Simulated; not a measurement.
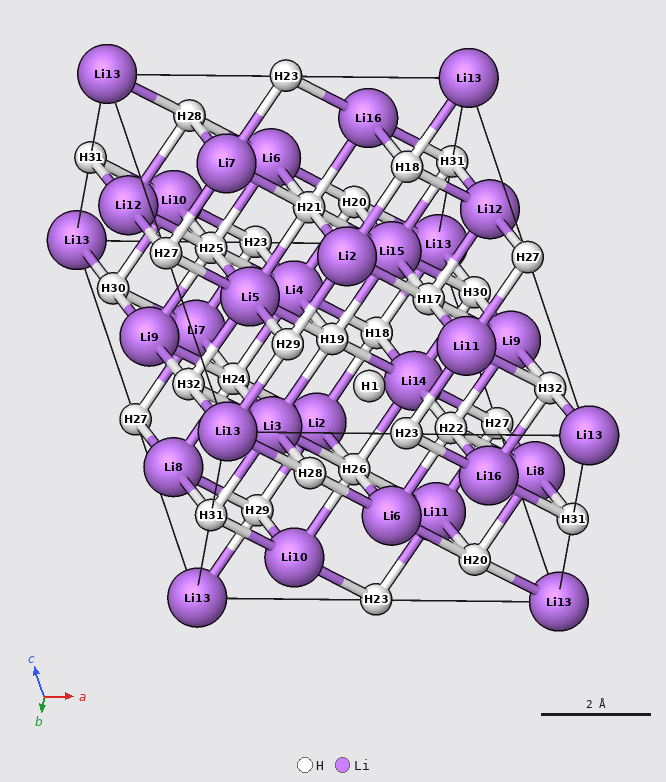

Fig. 1: The structure as given in the input (ball-and-stick view of the cell of the calculation, seen at an oblique angle; atoms are numbered from 1 in the order of the input).

## Two runs on Li15H17

System: Li15H17 (defect cell, 32 atoms in the cell, total charge +1).
Method of run A: DFT PBE, scalar-relativistic, plane waves, PAW, spin-polarised.

The structure derives from a Materials Project entry. Text and figures count atoms from 1; the logs count them from 0 in places.

The input, run A:
```yaml
crystal:
  lattice:
    - [4.0071000521, -4.0071000521, -4.0071000521]
    - [-4.0071000521, 4.0071000521, -4.0071000521]
    - [4.0071000521, 4.0071000521, 4.0071000521]
  atoms:
    - { symbol: H, position: [0.5, 0.25, 0.25], spin: 0.143 }
    - { symbol: Li, position: [0.5, 0.0024023336, 0.4975976664] }
    - { symbol: Li, position: [0.2524023336, 0.4975976664, 0.25] }
    - { symbol: Li, position: [0.5, 0.75, 0.75] }
    - { symbol: Li, position: [0.2524023336, 0.25, 0.4975976664] }
    - { symbol: Li, position: [0.5, 0.4975976664, 0.0024023336] }
    - { symbol: Li, position: [0.2524023336, 0.0024023336, 0.7548046672] }
    - { symbol: Li, position: [0.0, 0.75, 0.25] }
    - { symbol: Li, position: [-0.0048046672, 0.4975976664, 0.4975976664] }
    - { symbol: Li, position: [0.2524023336, 0.7548046672, 0.0024023336] }
    - { symbol: Li, position: [0.7475976664, 1.0024023336, 0.25] }
    - { symbol: Li, position: [0.0, 0.25, 0.75] }
    - { symbol: Li, position: [0.0048046672, 0.0024023336, 0.0024023336] }
    - { symbol: Li, position: [0.7475976664, 0.7451953328, 0.4975976664] }
    - { symbol: Li, position: [0.7475976664, 0.4975976664, 0.7451953328] }
    - { symbol: Li, position: [0.7475976664, 0.25, 0.0024023336] }
    - { symbol: H, position: [0.7462046499, 0.25, 0.4962046499], spin: 0.143 }
    - { symbol: H, position: [0.75, 0.0, 0.75] }
    - { symbol: H, position: [0.5, 0.4962046499, 0.4962046499], spin: 0.143 }
    - { symbol: H, position: [0.75, 0.75, 0.0] }
    - { symbol: H, position: [0.5, 0.25, 0.75] }
    - { symbol: H, position: [0.7462046499, 0.4962046499, 0.25], spin: 0.143 }
    - { symbol: H, position: [0.5, 0.0037953501, 0.0037953501], spin: 0.143 }
    - { symbol: H, position: [0.25, 0.75, 0.5] }
    - { symbol: H, position: [0.25, 0.5, 0.75] }
    - { symbol: H, position: [0.5, 0.75, 0.25] }
    - { symbol: H, position: [0.0, 0.0, 0.5] }
    - { symbol: H, position: [0.2537953501, 0.25, 0.0037953501], spin: 0.143 }
    - { symbol: H, position: [0.2537953501, 0.0037953501, 0.25], spin: 0.143 }
    - { symbol: H, position: [0.0, 0.75, 0.75] }
    - { symbol: H, position: [0.0, 0.5, 0.0] }
    - { symbol: H, position: [0.0, 0.25, 0.25] }
  host:
    lattice:
      - [0.0, 2.003550026, 2.003550026]
      - [2.003550026, 0.0, 2.003550026]
      - [2.003550026, 2.003550026, 0.0]
    atoms:
      - { symbol: Li, position: [0.0, 0.0, 0.0] }
      - { symbol: H, position: [0.5, 0.5, 0.5] }
total_charge: 1
basis:
  ecutwfc: 420
  xc_grid: 2
kpoints:
  mp_grid: { grid: [2, 2, 2], shift: [0.5, 0.5, 0.5] }
hamiltonian:
  xc: pbe
scf:
  occupations: { method: gaussian, width: 0.01 }
output:
  forces: true
  stress: false
  eigenvalues: true
  populations: true
  charged_corrections:
    defect_position: [0.5, 0.25, 0.25]
    epsilon: [[14.9362, 0.0, 0.0], [0.0, 14.9362, 0.0], [0.0, 0.0, 14.9362]]
  write_density: true
  write_potential: true
  elf: true
  volumetric_format: npy
magnetization:
  spin_polarized: true
relax:
  adjacent_minimum: "off"
  f_tol: 0.025
  max_steps: 45
```

Launched with:
```bash
dft run input.yaml --threads 4 --pin off --max-ram 6144MiB --backend cpu --events-out ev --progress --plain --runs-dir out
```

Hardware: 4 threads of Intel Xeon (Sapphire Rapids), 128 GiB of memory available, shared host.

Output, shortened to warnings, some set-up lines, iterations and results (run A):
```
Basis set: ecut = 420 eV, 5017 PW (Γ), exchange–correlation on 96×96×96 points (8 copies of the dense FFT grid, shifted against one another)
Symmetry: 48 space group operations
k-points: 2 of 8
[...]
SCF iter   1: F=—  HF=-3352.670587 eV  |F-HF|=—  |Δ(HF+E_count)|=         —  Δρ=3.08e-2 (↑3.08e-2 ↓2.83e-2)  dr2=1.08e1  dr2_m=1.88e-2  M=0.637 μB ∫|m|=0.655 μB  β_m=0.30  …
SCF iter   2: F=—  HF=-3350.559075 eV  |F-HF|=—  |Δ(HF+E_count)|=    2.11e0  Δρ=2.10e-2 (↑2.10e-2 ↓1.70e-2)  dr2=4.21e0  dr2_m=1.62e-2  M=1.000 μB ∫|m|=1.008 μB  β_m=0.30  …
SCF iter   3: F=—  HF=-3349.518835 eV  |F-HF|=—  |Δ(HF+E_count)|=    1.04e0  Δρ=5.69e-3 (↑5.07e-3 ↓5.69e-3)  dr2=3.11e-1  dr2_m=1.62e-2  M=1.000 μB ∫|m|=1.011 μB  β_m=0.30  …
SCF iter   4: F=—  HF=-3349.508453 eV  |F-HF|=—  |Δ(HF+E_count)|=   1.04e-2  Δρ=3.96e-3 (↑3.96e-3 ↓2.57e-3)  dr2=8.69e-2  dr2_m=7.69e-3  M=1.000 μB ∫|m|=1.014 μB  β_m=0.30  …
SCF iter   5: F=—  HF=-3349.516807 eV  |F-HF|=—  |Δ(HF+E_count)|=   8.35e-3  Δρ=1.82e-3 (↑1.44e-3 ↓1.82e-3)  dr2=2.34e-3  dr2_m=4.88e-3  M=1.000 μB ∫|m|=1.017 μB  β_m=0.30  …
[... 14 lines ...]
SCF iter   5: F=-3349.533872 eV  HF=-3349.533872 eV  |F-HF|=4.12e-8  |Δ(HF+E_count)|=   9.02e-7  Δρ=3.51e-6 (↑3.15e-6 ↓3.51e-6)  dr2=5.10e-8  dr2_m=1.29e-8  M=1.000 μB …
SCF iter   6: F=-3349.533872 eV  HF=-3349.533872 eV  |F-HF|=1.56e-9  |Δ(HF+E_count)|=   6.33e-8  Δρ=8.05e-7 (↑8.05e-7 ↓4.85e-7)  dr2=1.15e-9  dr2_m=7.02e-10  M=1.000 μB …
SCF iter   7: F=-3349.533872 eV  HF=-3349.533872 eV  |F-HF|=2.65e-10  |Δ(HF+E_count)|=   2.52e-9  Δρ=2.91e-7 (↑2.32e-7 ↓2.91e-7)  dr2=4.03e-11  dr2_m=1.54e-10  M=1.000 μB …
SCF 2 converged in 7 iterations: F = -3349.533872 eV  dr2 = 4.03e-11
relax step   2: F+E_penalty+E_count = -3349.53387238 eV  Δ(F+E_penalty+E_count) = -4.061e-3 eV  max|allowed force component| = 1.866e-3 eV/Å  Δτ_max = 0.0291 Å  (7 SCF iters, …
SCF converged after 7 iterations
Magnetization: 1.0000 μB (31.0000 up, 30.0000 down)
Absolute magnetization: 1.0634 μB (∫|ρ↑−ρ↓|, with the PAW one-centre terms)
Spin contamination: 0.0028 ħ² per cell (⟨S²⟩ above its minimum at these occupations)
Per-site moments (μB) at R_I (Å): [(-0.011584000941697727, 0.8019219514825707), (0.0011952135922644214, 0.817595397092153), (0.0011952135922644205, 0.817595397092153), (-0.0004251583739960603, 0.8264643857456251), (0.001195213592264414, 0.817595397092153), (0.001195213592264398, …
Free energy (F): -3349.533872 eV
Harris-Foulkes:  -3349.533872 eV  (|F-HF|=2.65e-10)
Internal energy: -3349.531944 eV  (E = F + TS)
E sigma→0 (E₀):  -3349.532908 eV
Entropy (-TS):   -0.001928 eV (-0.060 meV/atom)
Fermi energy:    0.441228 eV
--- Per-component energies (eV) ---
  E_band       = -1366.441756
  E_kinetic    = 547.555309
  E_local      = -1907.955509  (includes V_loc(G=0)·N_el)
  E_nonlocal   = -474.826792
  E_hartree    = 533.763919
  E_xc         = -308.151348
  E_vxc        = -397.732715  (∫ρ·V_xc dr)
  E_paw        = -323.493732  (= ΣΔE_a)
  E_vpaw       = -200.991143  (= ΣTr[D̂ρ^β])
  E_aug_tail   = -0.018763  (compensation charges beyond the density's cutoff)
  E_ewald      = -1416.405028
  E_smearing   = -0.001928  (= −TS)
  E_closure    = 0.000000  (closes the sum)
  E_deformation_potential = 11.597717  (in the stress; not in F)
  Σ components = -3349.533872   (vs F -3349.533872, Δ=0.00e0)
--- Forces (eV/Å), atoms counted from 1 ---
  atom   1  H      0.00000000    -0.00000000     0.00000000
[...]
```

For run B the input was changed thus:
```diff
-total_charge: 1
+total_charge: -1
-  write_density: true
-  write_potential: true
-  elf: true
-  volumetric_format: npy
```

What does this change do to the results?

The total energies belong to different systems, so their difference says nothing on which is more stable or more accurate. A gap of 1.65 eV opens on the mesh, where run A has none. A charged cell is computed with a uniform neutralising background, so its energy and pressure depend on the cell and aren't those of a real crystal. The SCF takes 23 iterations over all geometry steps against 20.

Output, shortened to warnings, some set-up lines, iterations and results (run B):
```
Basis set: ecut = 420 eV, 5017 PW (Γ), exchange–correlation on 96×96×96 points (8 copies of the dense FFT grid, shifted against one another)
Symmetry: 48 space group operations
k-points: 2 of 8
[...]
SCF iter   1: F=—  HF=-3349.826074 eV  |F-HF|=—  |Δ(HF+E_count)|=         —  Δρ=3.28e-2 (↑2.93e-2 ↓3.28e-2)  dr2=8.68e0  dr2_m=1.64e-1  M=1.000 μB ∫|m|=1.014 μB  β_m=0.30  …
SCF iter   2: F=—  HF=-3348.171897 eV  |F-HF|=—  |Δ(HF+E_count)|=    1.65e0  Δρ=2.22e-2 (↑1.99e-2 ↓2.22e-2)  dr2=4.02e0  dr2_m=1.03e-1  M=1.000 μB ∫|m|=1.015 μB  β_m=0.30  …
SCF iter   3: F=—  HF=-3346.836820 eV  |F-HF|=—  |Δ(HF+E_count)|=    1.34e0  Δρ=7.43e-3 (↑7.43e-3 ↓4.67e-3)  dr2=5.63e-2  dr2_m=6.50e-2  M=1.000 μB ∫|m|=1.015 μB  β_m=0.30  …
SCF iter   4: F=—  HF=-3346.898368 eV  |F-HF|=—  |Δ(HF+E_count)|=   6.15e-2  Δρ=5.18e-3 (↑5.18e-3 ↓3.81e-3)  dr2=2.05e-2  dr2_m=3.90e-2  M=1.000 μB ∫|m|=1.022 μB  β_m=0.30  …
SCF iter   5: F=—  HF=-3346.943052 eV  |F-HF|=—  |Δ(HF+E_count)|=   4.47e-2  Δρ=3.20e-3 (↑3.13e-3 ↓3.20e-3)  dr2=1.68e-3  dr2_m=2.29e-2  M=1.000 μB ∫|m|=1.029 μB  β_m=0.30  …
[... 19 lines ...]
SCF iter   4: F=—  HF=-3347.413677 eV  |F-HF|=—  |Δ(HF+E_count)|=   2.73e-5  Δρ=4.10e-6 (↑4.03e-6 ↓4.10e-6)  dr2=6.39e-8  dr2_m=2.08e-8  M=1.000 μB ∫|m|=1.074 μB  β_m=0.89  …
SCF iter   5: F=-3347.413677 eV  HF=-3347.413677 eV  |F-HF|=3.85e-9  |Δ(HF+E_count)|=   7.06e-8  Δρ=9.60e-7 (↑9.05e-7 ↓9.60e-7)  dr2=3.78e-9  dr2_m=1.33e-9  M=1.000 μB …
SCF iter   6: F=-3347.413677 eV  HF=-3347.413677 eV  |F-HF|=1.70e-10  |Δ(HF+E_count)|=   5.91e-9  Δρ=2.21e-7 (↑2.21e-7 ↓1.33e-7)  dr2=1.35e-10  dr2_m=4.04e-11  M=1.000 μB …
SCF 3 converged in 6 iterations: F = -3347.413677 eV  dr2 = 1.35e-10
relax step   3: F+E_penalty+E_count = -3347.41367660 eV  Δ(F+E_penalty+E_count) = -6.975e-3 eV  max|allowed force component| = 2.741e-3 eV/Å  Δτ_max = 0.0155 Å  (6 SCF iters, …
SCF converged after 6 iterations
Magnetization: 1.0000 μB (32.0000 up, 31.0000 down)
Absolute magnetization: 1.0744 μB (∫|ρ↑−ρ↓|, with the PAW one-centre terms)
Spin contamination: 0.0041 ħ² per cell (⟨S²⟩ above its minimum at these occupations)
Per-site moments (μB) at R_I (Å): [(0.5628216288223831, 0.8930154058552564), (0.0002102733989428751, 0.8167545145403503), (0.00021027339894283192, 0.8167545145403504), (0.00482520378626584, 0.7599133656359937), (0.0002102733989429126, 0.8167545145403504), (0.00021027339894285843, …
Free energy (F): -3347.413677 eV
Harris-Foulkes:  -3347.413677 eV  (|F-HF|=1.70e-10)
Internal energy: -3347.413677 eV  (E = F + TS)
E sigma→0 (E₀):  -3347.413677 eV
Fermi energy:    2.358717 eV
--- Per-component energies (eV) ---
  E_band       = -1371.552385
  E_kinetic    = 574.807880
  E_local      = -1926.956683  (includes V_loc(G=0)·N_el)
  E_nonlocal   = -472.591507
  E_hartree    = 539.357203
  E_xc         = -328.119640
  E_vxc        = -423.749417  (∫ρ·V_xc dr)
  E_paw        = -324.360505  (= ΣΔE_a)
  E_vpaw       = -201.756944  (= ΣTr[D̂ρ^β])
  E_aug_tail   = -0.020052  (compensation charges beyond the density's cutoff)
  E_ewald      = -1409.530372
  E_smearing   = -0.000000  (= −TS)
  E_closure    = -0.000000  (closes the sum)
  E_deformation_potential = -11.597717  (in the stress; not in F)
  Σ components = -3347.413677   (vs F -3347.413677, Δ=0.00e0)
--- Forces (eV/Å), atoms counted from 1 ---
  atom   1  H      0.00000000    -0.00000000     0.00000000
[...]
```

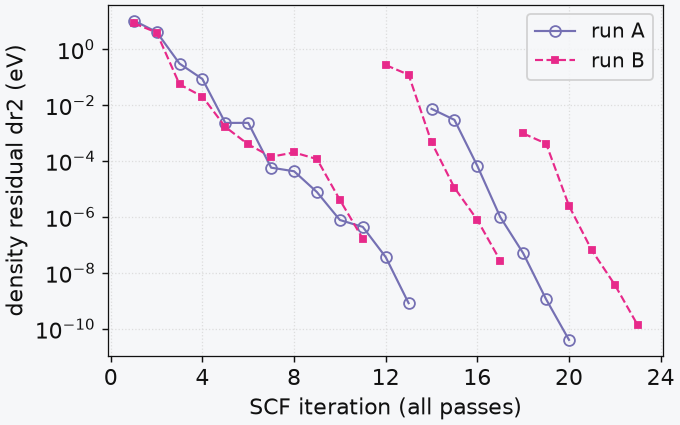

Fig. 2: Convergence of the two runs: density residual dr2 against the SCF iteration. A break in a curve parts two SCF passes. Run A takes 20 iterations in all, and run B takes 23.

The two runs side by side:

| quantity | run A | run B |
| --- | --- | --- |
| outcome | converged | converged |
| free energy per atom (eV) | −104.6729 | −104.6067 |
| gap on the mesh (eV) | 0.00 | 1.65 |
| net moment of the cell (μB) | 1.00 | 1.00 |
| absolute moment of the cell (μB) | 1.06 | 1.07 |
| largest force (eV/Å) | 0.003 | 0.003 |
| SCF iterations | 20 | 23 |
| irreducible k-points | 2 | 2 |
| wall time (shared host) | 5.8 s | 6.1 s |

For run A: Warnings: starting moments were lost or changed. The k-point mesh may be coarse for a cell of this size, so the results may not be converged.
